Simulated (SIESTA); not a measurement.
# PbS: 7 runs along one coordinate

System: PbS (Fm-3m, 2 atoms in the cell).
Method: Kohn-Sham DFT of a periodic cell, PBEsol, PseudoDojo 0.4 standard, converted to PSML, no spin polarisation (SIESTA 5.4.2).

The 7 runs differ only in the geometry, by an even scaling of the cell at fixed fractional positions. The structure derives from an entry of the Crystallography Open Database.

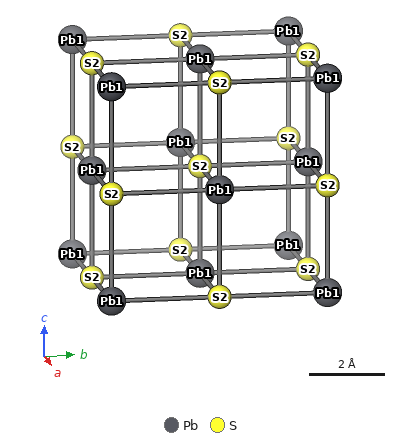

Figure 1. The structure of run 4 (ball-and-stick view of the cell 4 times as large as that of the calculation, set on its symmetry axes, seen slightly off an axis; atoms are numbered from 1 in the order of the input). An atom can appear more than once, as a periodic image.

## Input of run 4
```
SystemName                      Galena
SystemLabel                     PbS
NumberOfSpecies                 2
NumberOfAtoms                   2
%block ChemicalSpeciesLabel
  1  82 Pb
  2  16 S
%endblock ChemicalSpeciesLabel

LatticeConstant                 1.0 Ang
%block LatticeVectors
     0.0000000000     2.9657500000     2.9657500000
     2.9657500000     0.0000000000     2.9657500000
     2.9657500000     2.9657500000     0.0000000000
%endblock LatticeVectors
AtomicCoordinatesFormat         Fractional
%block AtomicCoordinatesAndAtomicSpecies
     0.0000000000     0.0000000000     0.0000000000  1  Pb
     0.5000000000     0.5000000000     0.5000000000  2  S
%endblock AtomicCoordinatesAndAtomicSpecies

%block kgrid.MonkhorstPack
    8   0   0  0.0
    0   8   0  0.0
    0   0   8  0.0
%endblock kgrid.MonkhorstPack
XC.Functional                   GGA
XC.Authors                      PBEsol
PAO.BasisSize                   DZP
PAO.EnergyShift                 0.003 Ry
Mesh.Cutoff                     500 Ry
OccupationFunction              FD
ElectronicTemperature           0.05 eV
MaxSCFIterations                120
SCF.MustConverge                false
SCF.Mixer.Method                Pulay
SCF.Mixer.Weight                0.25
SCF.Mixer.History               8
SCF.DM.Tolerance                5.0e-05
SCF.H.Tolerance                 1.0e-03 eV
WriteForces                     true
Charge.Mulliken                 end
%block PAO.Basis
  Pb 4
  n=6 0 2
    6.155 0.000
  n=6 1 2
    8.826 0.000
  n=5 2 2
    4.164 0.000
  n=6 2 1
    8.826
%endblock PAO.Basis
```

Command:
```bash
siesta < PbS.fdf > PbS.out 2>&1
```

Lattice vectors (Å) and fractional positions of run 4:
```
   0.000000    2.965750    2.965750
   2.965750    0.000000    2.965750
   2.965750    2.965750    0.000000
Pb  0.000000  0.000000  0.000000
S   0.500000  0.500000  0.500000
```

Run 2 differs from it as follows:
```diff
-     0.0000000000     2.9657500000     2.9657500000
-     2.9657500000     0.0000000000     2.9657500000
-     2.9657500000     2.9657500000     0.0000000000
+     0.0000000000     2.9256673838     2.9256673838
+     2.9256673838     0.0000000000     2.9256673838
+     2.9256673838     2.9256673838     0.0000000000
```

## Results, with one run withheld

```csv
run,volume per atom (Å³),"free energy per atom, from the lowest run given (meV)",pressure (GPa),gap on the mesh (eV)
1,24.521,18.91,4.11,0.08
2,25.042,?,?,?
3,25.564,1.94,1.24,0.25
4,26.086,0.00,−0.03,0.32
5,26.607,1.94,−1.14,0.39
6,27.129,7.35,−2.15,0.45
7,27.651,15.83,−3.03,0.51
```

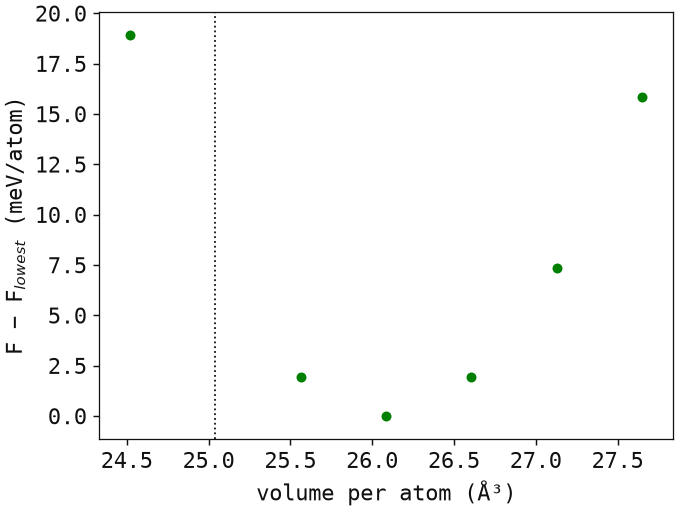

Figure 2. Free energy per atom of the runs given; the dotted line marks run 2.

Estimate the energy of run 2 from the others.

A cubic polynomial in V^(−2/3) (the Birch–Murnaghan form), fitted to the 6 runs given, misses them by at most 0.02 meV per atom. With x = V^(−2/3) − 0.11329 Å⁻², it reads F = 0.17685 − 721.73 x + 8.3239e+05 x² + 4.8709e+05 x³ (meV per atom). At run 2 it gives 8.07 meV per atom, and the run itself gives 8.11. The slope of the fit gives a pressure −dF/dV of 2.59 GPa there, and the run prints 2.57 GPa. The fit has its minimum at 26.075 Å³ per atom, where V d²F/dV² gives 58.8 GPa: the bulk modulus at this level, since symmetry fixes the shape and the positions. The gap on the mesh goes, without turning, from 0.08 eV in run 1 to 0.51 eV in run 7; run 2 has 0.17 eV. These are gaps of this functional on this mesh, which can miss the band edges; they aren't the measured gap.

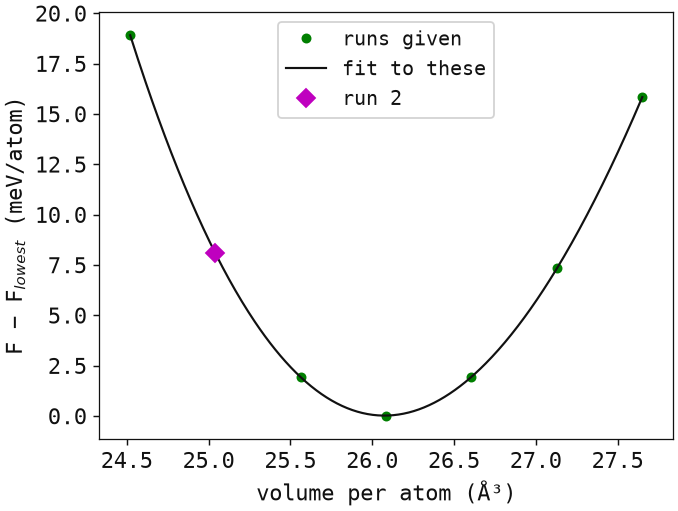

Figure 3. The fit and the withheld run.

## Some lines of the output (run 2)
```
[...]
outcell: Cell volume (Ang**3)        :     50.0847
stepf: Fermi-Dirac step function
siesta: Etot    =     -2211.986913
siesta: FreeEng =     -2211.986979
        iscf     Eharris(eV)        E_KS(eV)     FreeEng(eV)     dDmax    Ef(eV) dHmax(eV)
siesta: E_KS(eV) =            -2212.5565
siesta: E_KS - E_eggbox =     -2212.5565
siesta: Etot    =     -2212.556525
siesta: FreeEng =     -2212.557205
siesta:         Fermi =      -4.316935
siesta: Cell volume =         50.084673 Ang**3
    Orbital volume contribution        =           2.121407 eV
```

Notes: Points of doubt noted for this run: mulliken charges mean little with such far-reaching orbitals. Spin–orbit coupling is left out, which matters for Pb. With a small basis of atomic orbitals these values can differ much from converged plane-wave results.

Run times: 7 timed runs behind this (PBEsol single point; inputs of 2 atoms) needed 22 to 27 s of wall time each (median 26 s), on one thread of Arm Neoverse V2. Launch command of the longest: `siesta PbS.fdf > PbS.out 2>&1`. The hosts were shared with other jobs.
